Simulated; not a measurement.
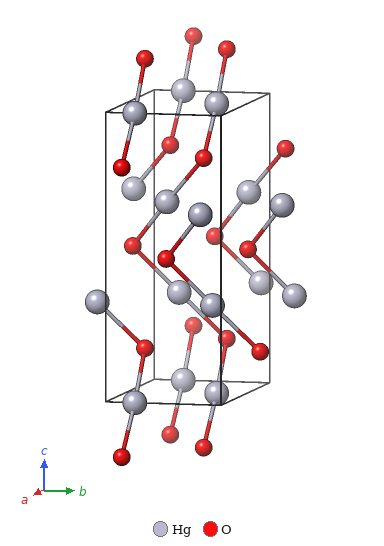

We look at a ball-and-stick model of the crystal slightly off an axis. The conventional unit cell is drawn as a box. Outside the box, the atoms bonded to those within are drawn.

HgO, space group C2 (No. 5), a = 5.873 Å, b = 3.567 Å, c = 8.743 Å, α = 90.00°, β = 90.00°, γ = 90.00°. Its origin is a structure listed in the Materials Project. The cell was then strained or its atoms displaced on purpose. It was run through an electronic-structure code as a DFT input.

This one geometry was computed with an electronic-structure code (DFT, plane waves, PAW) at three levels of theory: r2SCAN, HSE06 and PBE.

Q: Which level gives the highest pressure at this volume, and what does that say about its equilibrium volume?

A: Highest: PBE (9.1 GPa), which points to the largest equilibrium volume. Lowest, with the smallest volume: r2SCAN (4.6 GPa) and HSE06 (4.3 GPa). Levels within 0.5 GPa of each other can't be told apart.

Q: How does the band gap change with the level of theory?

A: PBE: a gap of 1.17 eV, indirect; r2SCAN: a gap of 1.42 eV, indirect; HSE06: a gap of 2.20 eV, indirect.

Q: Collect the results in a table.

A:
| level | cutoff (eV) | k-mesh of the run's cell | gap (eV) | pressure (GPa) |
| --- | --- | --- | --- | --- |
| r2SCAN | 500 | 12×12×4 | 1.42 | 4.6 |
| HSE06 | 420 | 6×6×2 | 2.20 | 4.3 |
| PBE | 420 | 12×12×4 | 1.17 | 9.1 |

Gaps are taken on the k-mesh, the band path or extra points of each run.

Wall time of the runs with 6 atoms in the input: PBE single point, 18 s; r2SCAN single point, 48 s; HSE06 single point, 2.2 min. They ran on 4 threads of Arm Neoverse V1. Launch command: `dft run input.yaml --threads 4 --pin off --max-ram 4608MiB --backend cpu --events-out ev --progress --plain --runs-dir out`. Each time covers all that its run computed. The hosts were shared, and the program was a development build.
